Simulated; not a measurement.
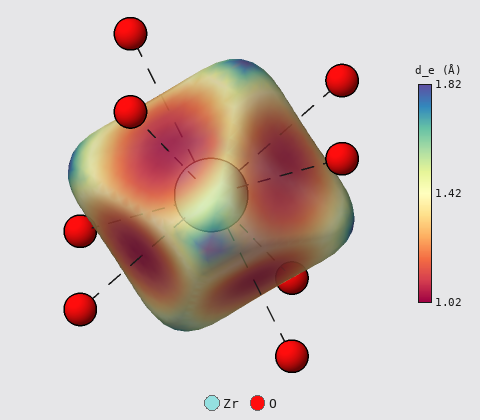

Hirshfeld surface computed for one Zr atom in ZrO2 (Fm-3m), coloured by d_e. Dashed lines lead to the closest neighbours outside.

The surface is where the fragment's share of the procrystal density (the sum of the densities of spherically averaged neutral Hartree-Fock atoms) equals one half. d_i and d_e are the distances from the surface to the nearest nucleus inside and outside. From Rb on the atoms have core potentials, so only their outer electrons count.

Origin of the cell: a calculation's input that goes back to an entry of the Crystallography Open Database (an earlier step may have relaxed or displaced it).

```
Zr O
1.0
     5.11580    0.00000    0.00000
     0.00000    5.11580    0.00000
     0.00000    0.00000    5.11580
Zr O
4 8
Cartesian
  0.0000 0.0000 0.0000
  0.0000 2.5579 2.5579
  2.5579 0.0000 2.5579
  2.5579 2.5579 0.0000
  1.2789 3.8368 3.8368
  1.2789 1.2789 3.8368
  1.2789 1.2789 1.2789
  1.2789 3.8368 1.2789
  3.8368 3.8368 1.2789
  3.8368 1.2789 1.2789
  3.8368 1.2789 3.8368
  3.8368 3.8368 3.8368
```

Question: What is the shortest distance from the fragment to an atom outside it?

Answer: Zr–O, 2.22 Å.

Question: How is the surface shared among contacts (nearest atom inside ··· nearest atom outside)?

Answer: Zr···O 100 %. The surface faces 8 neighbours with more than 2 % of its area each: 8 O.

Question: Give the size and shape of the surface.

Answer: It encloses about 11.2 Å³, has an area of about 26 Å² and a globularity of 0.92 (1 for a sphere).

Time and hardware: a run of the PBE single point behind this (3 atoms in its input) took 17 s (wall time) on one thread of Arm Neoverse V1. Command: `dft run input.yaml --threads 1 --pin off --max-ram 2560MiB --backend cpu --events-out ev --progress --plain --runs-dir out`. The host was shared with other jobs. The program was a development build.
